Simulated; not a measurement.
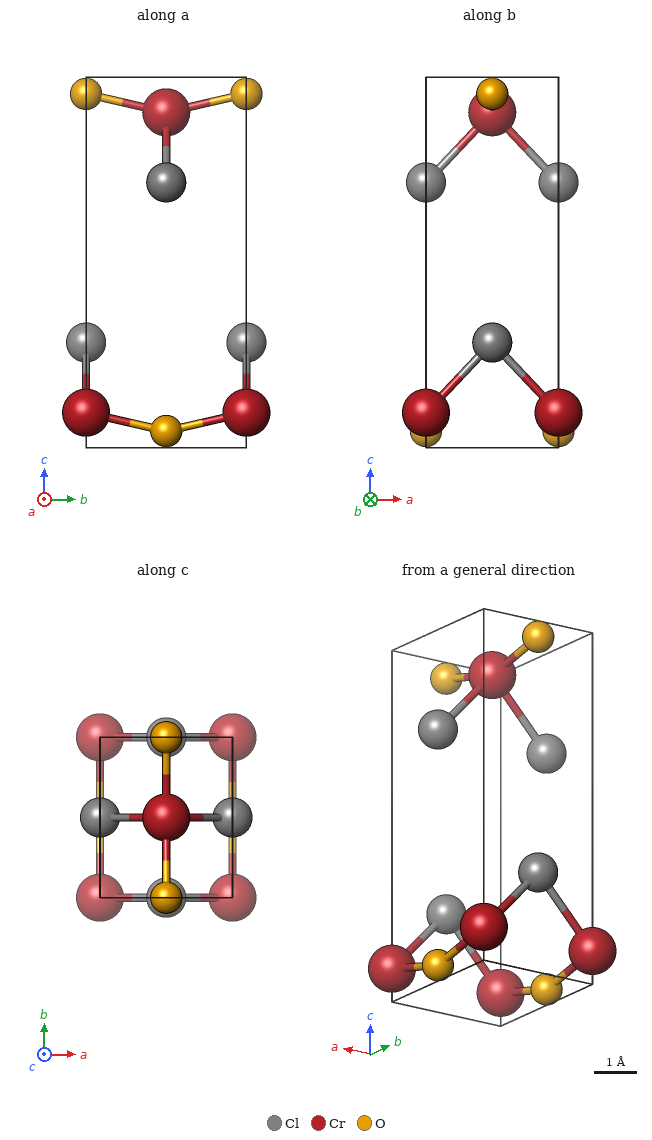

An orthographic ball-and-stick view of the structure, along the a axis, along the b axis, along the c axis and from a general direction. The conventional unit cell is outlined; an atom on or near a face, edge or corner is repeated at each equivalent position.

The bonds drawn are Cl–Cr up to 2.94 Å, Cr–O up to 2.51 Å (cut-off distances).

Q: Which compound is drawn?

A: CrClO. The cell holds 2 Cr, 2 Cl, 2 O, counting shared atoms by their share.

Q: What kind of lattice is this?

A: Primitive orthorhombic.

Q: To which atoms is each Cl bonded?

A: Each Cl has two Cr in a bent arrangement at about 2.3 Å.

Q: What is the topology of the bonding, in broad terms?

A: The contacts within bonding distance build CrClO layers parallel to (001).

Provenance: a structure listed in the Materials Project. It was relaxed at fixed volume with DFT PBE, spin-orbit coupling, plane waves, PAW.

Timing: the PBE fixed-volume relaxation with spin-orbit coupling behind this (6 atoms in its input) took 4.4 min of wall time on 4 threads of Arm Neoverse V1, with a peak memory of 1.6 GiB. The host was shared, and the program was a development build.
